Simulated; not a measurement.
The input:

```
crystal:
  lattice:
    - [4.77762783, 0.0, 0.0]
    - [0.0, 4.77762783, 0.0]
    - [0.0, 0.0, 3.2179109]
  atoms:
    - { symbol: F, position: [0.305, 0.305, 0.0] }
    - { symbol: F, position: [0.195, 0.805, 0.5] }
    - { symbol: F, position: [0.695, 0.695, 0.0] }
    - { symbol: F, position: [0.805, 0.195, 0.5] }
    - { symbol: V, position: [0.0, 0.0, 0.0], spin: 2.0 }
    - { symbol: V, position: [0.5, 0.5, 0.5], spin: -2.0 }
kpoints:
  mp_grid: { grid: [5, 5, 7], shift: [0, 0, 0] }
magnetization:
  spin_polarized: true
scf:
  occupations: { method: fermi_dirac }
  lower_state_search: "off"
  max_iter: 200
hamiltonian:
  pseudopotentials: { kind: paw }
  xc: r2scan
basis:
  ecutwfc: 500
  fft_grid_basis: typed
output:
  forces: true
  stress: true
  eigenvalues: true
  bader: true
  populations: true
  elf: true
  write_potential: true
  volumetric_format: npy
  dos:
    e_range: [-12, 8]
    de: 0.05
    projected: { site_lists: { F: [F], V: [V] } }
checkpoint:
  read: saved_state
```

What will the density of states look like?

There is a gap; over the k points computed it is 2.14 eV. By projected weight, the top eV of the valence band is V almost alone; the bottom eV of the conduction band is V almost alone.

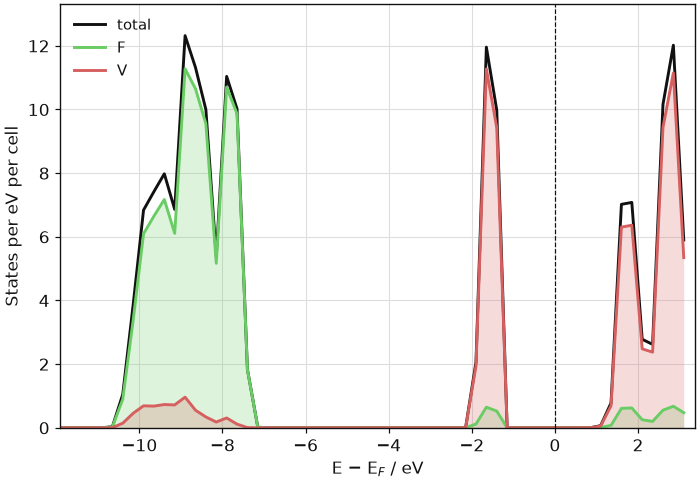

Density of states. Energies are counted from the Fermi level. The partial curves are projected on Löwdin-orthogonalised atomic shells.

The run behind this (6 atoms in its input) took 58 s of wall time on one thread (processor not recorded). The program was a development build.
